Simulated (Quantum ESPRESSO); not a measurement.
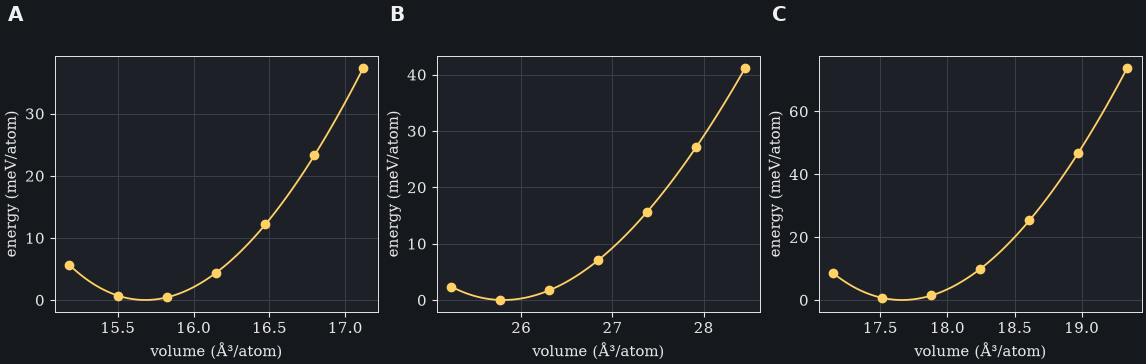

Each panel shows the energy against volume for one of these solids: GaSe, R3m (No. 160); ScF₃, Pm-3m (No. 221); WS₂, P6_3/mmc (No. 194).

Calculation (Quantum ESPRESSO 7.5): plane-wave DFT, no spin polarisation; energies at scaled volumes of the given cell, shape and fractions fixed, counted from the fit's minimum, third-order Birch-Murnaghan fit. Level: LDA.

Q: Match the panels to the solids.

A: A is ScF₃ (energy from 0.45 meV/atom to 37.38 meV/atom, V0 15.68 Å³/atom, B0 107 GPa); B is GaSe (energy from 0.01 meV/atom to 41.22 meV/atom, V0 25.8 Å³/atom, B0 58.1 GPa); C is WS₂ (energy from 0.67 meV/atom to 73.85 meV/atom, V0 17.66 Å³/atom, B0 175 GPa).

For GaSe, limits of the calculation: shape and atomic fractions are frozen while scaling, which makes layered, chain and framework solids too stiff.

For WS₂, limits of the calculation: shape and atomic fractions are frozen while scaling, which makes layered, chain and framework solids too stiff.

Time and hardware: 3 timed runs behind this (LDA equation of state; inputs of 4 to 6 atoms) took 67 s to 36 min of wall time each, on 2 MPI ranks of AMD EPYC 9R45 (Zen 5) or Arm Neoverse V2. Launch command: `OMP_NUM_THREADS=1 mpirun -n 2 pw.x -nk 2 -in pw.in > pw.out`. The hosts were shared with other jobs.
